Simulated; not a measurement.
System: LuBi$_{2}$ClO$_{4}$.

Space group P4/mmm; the calculation finds a residual pressure of about 4 GPa at this fixed cell. Spin-orbit coupling, left out here, splits and shifts the levels of such heavy elements, by tenths of an eV up to several eV.

```
CELL_PARAMETERS angstrom
3.82320 0.00000 0.00000
0.00000 3.82320 0.00000
0.00000 0.00000 8.85600
ATOMIC_POSITIONS crystal
Lu 0.00000 0.00000 0.00000
Bi 0.50000 0.50000 0.71930
Bi 0.50000 0.50000 0.28070
Cl 0.00000 0.00000 0.50000
O 0.50000 0.00000 0.84800
O 0.00000 0.50000 0.84800
O 0.50000 0.00000 0.15200
O 0.00000 0.50000 0.15200
```

Theory: DFT PBE, scalar-relativistic, plane waves, PAW.

Q: Which states lie at the band edges, or at the Fermi level if it is a metal?

A: It is gapped, with a Kohn–Sham gap of 1.2 eV at the computed k-points.
The top of the valence band: O 2p (70 %), Cl 3p (10 %) and Bi 6s (10 %) by Löwdin projection on a minimal orbital set; in space O about 65 %, Bi about 15 %, Cl about 10 % and Lu little.
The bottom of the conduction band: Bi 6p (70 %) and O 2s (10 %) by Löwdin projection on a minimal orbital set; in space Bi about 55 %, O about 25 %, Cl about 15 % and Lu little.

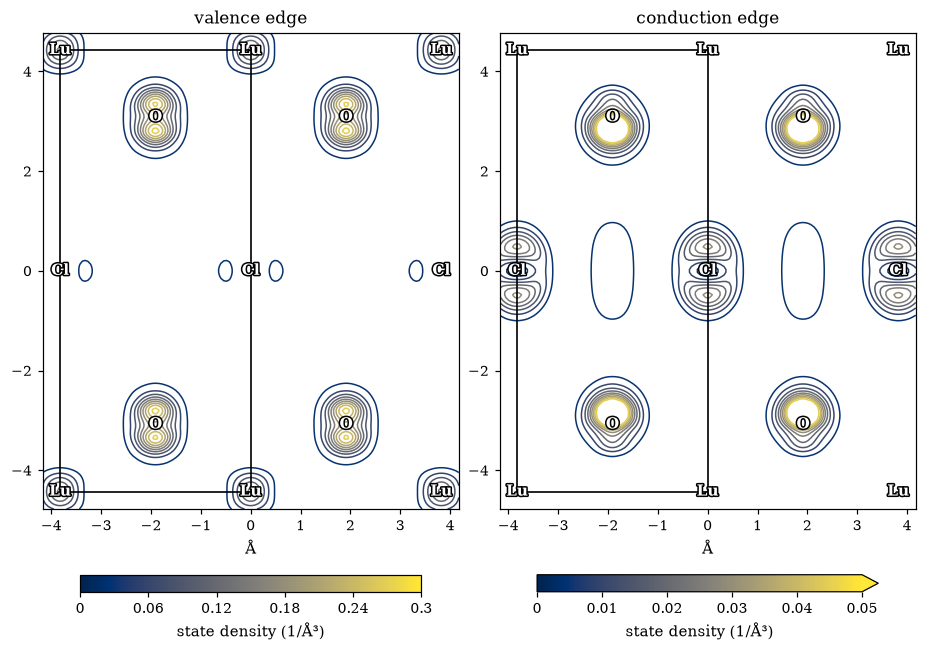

Computed densities of these states (windows −0.6 to 0.0 eV and +1.2 to +1.9 eV about the valence-band maximum) on the (100) plane of the conventional cell.

The plotted fields are those of the smooth pseudo-waves, so they aren't physical inside the PAW spheres.

Timing: of two timed runs behind this (inputs of 8 atoms), the shorter took 13 s of wall time and the longer 41 s, on 2 threads of Arm Neoverse V1. Launch command: `dft run input.yaml --threads 2 --pin off --max-ram 4096MiB --backend cpu --events-out ev --progress --plain --runs-dir out`. The hosts were shared with other jobs. The program was a development build.
